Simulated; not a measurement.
System: ZnPS3.

```
Zn S P
1.0
     3.00539   -5.20512    0.00000
     3.00539    5.20512    0.00000
    -1.98559    0.00000    7.22470
Zn S P
2 6 2
Direct
  0.33917 0.66482 0.99668
  0.66687 0.33769 0.00731
  0.91614 0.59287 0.77172
  0.39463 0.06842 0.22062
  0.25538 0.25357 0.78110
  0.74526 0.74141 0.21959
  0.07930 0.41255 0.22046
  0.59528 0.92653 0.77781
  0.04108 0.04321 0.15316
  0.96016 0.95805 0.85478
```

Space group P1; a structure from a database of computed crystals, not necessarily the ambient phase; changed on purpose from its base cell (atoms moved at random by about 0.05 A); not relaxed (largest force 1.8 eV/Å).

The calculation used an electronic-structure code, Kohn-Sham DFT of a periodic cell, PBEsol, built-in PAW.

**What will maps of the valence pseudo-density and electron localisation function show?**

Zn–S (2.57 Å): the density is about 0.34 e/Å³ at the midpoint; the ELF peaks at about 0.90 in the valence shell of S, 0.8 Å from its nucleus, and is about 0.50 at the midpoint.

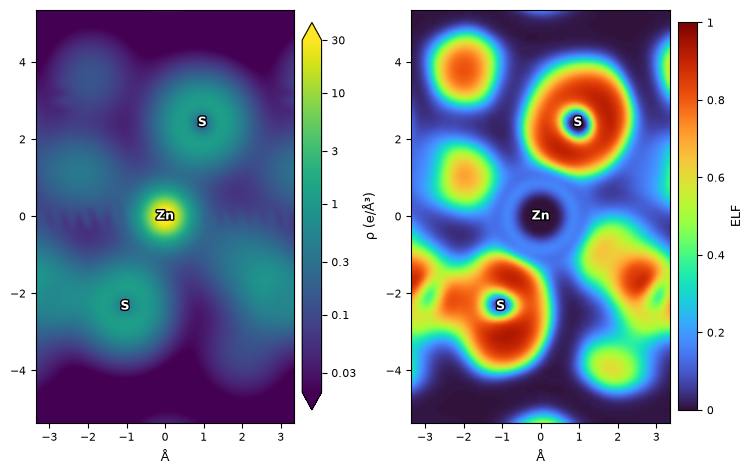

Computed valence pseudo-density and electron localisation function on the (011) plane of the conventional cell, in this order. Atoms just off the plane (P, 0.6 Å away) can leave unmarked features too.

Timing: the PBEsol single point behind this (10 atoms in its input) took 17 s of wall time on 4 threads of Arm Neoverse V2, with a peak memory of 0.79 GiB. Command: `dft run input.yaml --threads 4 --pin off --max-ram 11264MiB --backend cpu --events-out ev --progress --plain --runs-dir out`. The host was shared with other jobs. The program was a development build.
